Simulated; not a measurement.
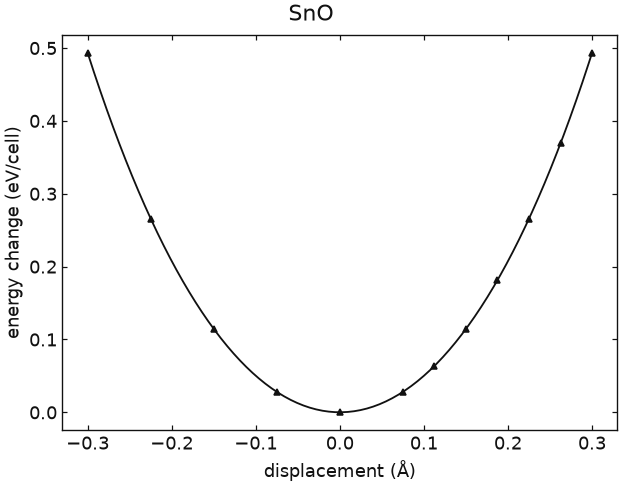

The figure shows the energy change against displacement for SnO, space group P4/nmm (No. 129).

Structure:
```xyz
4
Lattice="3.7704 0.0000 0.0000 0.0000 3.7704 0.0000 0.0000 0.0000 4.5634" Properties=species:S:1:pos:R:3 pbc="T T T"
Sn    0.0000    1.8852    1.1557
Sn    1.8852    0.0000    3.4077
O     0.0000    0.0000    0.0000
O     1.8852    1.8852    0.0000
```

Computed with an electronic-structure code: all atoms of one element of a crystal moved along a line, all else fixed, by plane-wave density functional theory with PAW datasets, free energies less that of the undisturbed cell, pressure positive in compression; scalar-relativistic. Level: PBEsol with D3(BJ), no spin polarisation.

| setting | value |
| --- | --- |
| wave cutoff | 420 eV |
| k mesh | 12×12×10 |
| occupations | Gaussian |
| smearing width | 0.15 eV |
| k shift | (0, 0, 0) (mesh steps) |
| start | relaxed |
| moved element | Sn |
| direction | (0.5774, 0.5774, 0.5774) (Cartesian unit vector) |

The points at displacement −0.225, −0.075, 0.15 and 0.3 follow from computed ones by symmetry.

From this curve and the settings, what does the calculation give for the force along the direction (sum over moved atoms) and pressure at the same points?

The force along the direction (sum over moved atoms) falls from 3.60 eV/Å at displacement −0.3000 Å to −3.60 eV/Å at 0.3000 Å, and changes sign near 0.000 Å. The pressure goes from 4.338 GPa at displacement −0.3000 Å to 4.338 GPa at 0.3000 Å, not monotonically, with a low of −0.035 GPa at 0.0000 Å.

| displacement (Å) | force along the direction (sum over moved atoms) (eV/Å) | pressure (GPa) |
| --- | --- | --- |
| −0.3000 | 3.60 | 4.338 |
| −0.2250 | 2.50 | 2.366 |
| −0.1500 | 1.56 | 1.013 |
| −0.0750 | 0.75 | 0.224 |
| 0.0000 | 0.00 | −0.035 |
| 0.0750 | −0.75 | 0.224 |
| 0.1125 | −1.15 | 0.551 |
| 0.1500 | −1.56 | 1.013 |
| 0.1875 | −2.01 | 1.616 |
| 0.2250 | −2.50 | 2.366 |
| 0.2625 | −3.02 | 3.270 |
| 0.3000 | −3.60 | 4.338 |

Run times: 8 of the runs behind this (PBEsol+D3(BJ) single point; inputs of 4 atoms) took 8.5 to 33 s of wall time each (median 25 s), on one thread of Intel Xeon 6975P-C (Granite Rapids). Launch command: `dft run input.yaml --threads 1 --pin off --max-ram 2560MiB --backend cpu --events-out ev --progress --plain --runs-dir out`. The hosts were shared with other jobs. The program was a development build.
